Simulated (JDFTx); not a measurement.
# Energy of Sb along an even scaling of the cell

System: Sb (I4/mmm, 1 atom in the cell).
Method: Kohn-Sham DFT of a periodic cell, PBEsol, PseudoDojo-SR-PBEsol-0.4.1-standard, no spin polarisation (JDFTx 1.7.0 (patched build)).

The 7 runs differ only in the geometry, by an even scaling of the cell at fixed fractional positions. The structure derives from a Materials Project entry.

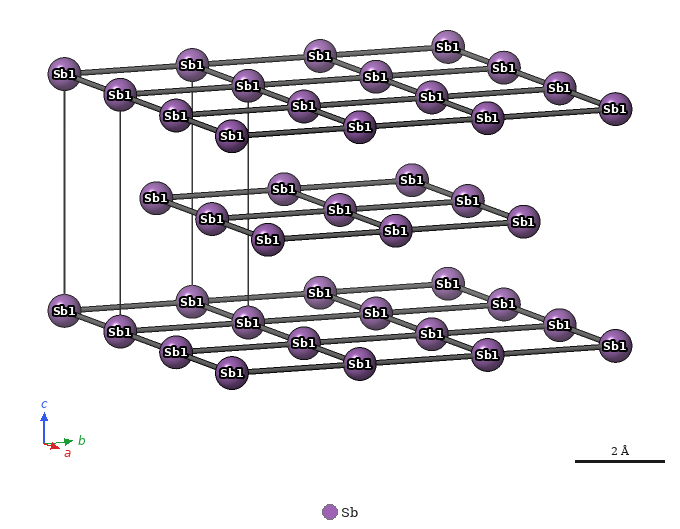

Figure 1. The structure of run 4 (ball-and-stick view of the cell 2 times as large as that of the calculation, set on its symmetry axes, repeated 3 × 3 × 1, seen slightly off an axis; atoms are numbered from 1 in the order of the input). An atom can appear more than once, as a periodic image.

### Input of run 4
```
lattice \
   -2.9792291705     2.9792291705     2.9792291705 \
    2.9792291705    -2.9792291705     2.9792291705 \
    5.1248209020     5.1248209020    -5.1248209020
coords-type Lattice
ion Sb     0.0000000000     0.0000000000     0.0000000000 1

ion-species pseudo/Sb.upf
elec-cutoff 40
elec-ex-corr gga-PBEsol
kpoint-folding 12 12 12
elec-smearing Fermi 0.0018374661
elec-n-bands 13
electronic-SCF nIterations 100 energyDiffThreshold 1e-09
electronic-minimize nIterations 30 energyDiffThreshold 1e-7
forces-output-coords Cartesian

dump-name run.$VAR
dump End Ecomponents EigStats BandEigs Kpoints Forces Stress ElecDensity Dtot KEdensity
```

Command:
```bash
jdftx -c 1 -i Sb.in -o Sb.out
```

Lattice vectors (Å) and fractional positions of run 4:
```
  -1.576540    1.576540    2.711938
   1.576540   -1.576540    2.711938
   1.576540    1.576540   -2.711938
Sb  0.000000  0.000000  0.000000
```

Run 5 differs from it as follows:
```diff
-   -2.9792291705     2.9792291705     2.9792291705 \
-    2.9792291705    -2.9792291705     2.9792291705 \
-    5.1248209020     5.1248209020    -5.1248209020
+   -2.9989597400     2.9989597400     2.9989597400 \
+    2.9989597400    -2.9989597400     2.9989597400 \
+    5.1587611024     5.1587611024    -5.1587611024
```

### Results, with one run withheld

```tsv
run	volume per atom (Å³)	free energy per atom, from the lowest run given (meV)	pressure (GPa)
1	25.344	11.09	3.16
2	25.883	2.90	1.50
3	26.423	0.00	0.03
4	26.962	1.81	−1.29
5	27.501	?	?
6	28.040	17.65	−3.54
7	28.580	30.80	−4.47
```

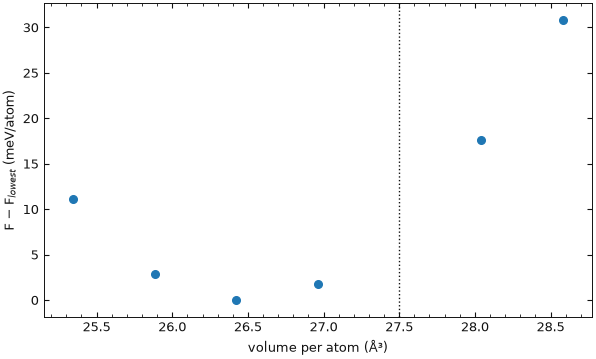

Figure 2. Free energy per atom of the runs given; the dotted line marks run 5.

Fit the runs given and predict run 5.

A cubic polynomial in V^(−2/3) (the Birch–Murnaghan form), fitted to the 6 runs given, misses them by at most 0.01 meV per atom. With x = V^(−2/3) − 0.11157 Å⁻², it reads F = 0.98584 − 2004.6 x + 9.8996e+05 x² + 2.7787e+06 x³ (meV per atom). At run 5 it gives 7.85 meV per atom, and the run itself gives 7.84. The slope of the fit gives a pressure −dF/dV of −2.37 GPa there, and the run prints −2.48 GPa. The two needn't agree exactly: the fit is approximate, and the printed stress carries an error of its own. The fit has its minimum at 26.474 Å³ per atom, where V d²F/dV² gives 68.1 GPa. Cell shape and fractional positions are held, so this is the stiffness under even scaling; the relaxed bulk modulus wasn't computed.

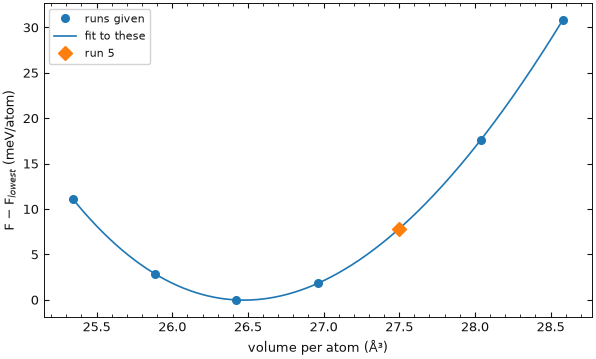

Figure 3. The fit and the withheld run.

### Some lines of the output (run 5)
```
[...]
unit cell volume = 185.587
     Etot =      -80.3287378920134074
        F =      -80.3289454305178623
	HOMO-LUMO gap: +0.001786
	Optical gap  : +0.027754 at state 115 ( [ +0.166667 +0.500000 -0.333333 ] spin 0 )
```

Cost: 7 timed runs behind this (PBEsol equation of state) took 61 to 73 s of wall time each (median 67 s), on one thread of AMD EPYC 9R45 (Zen 5). The hosts were shared, so the times are rough.
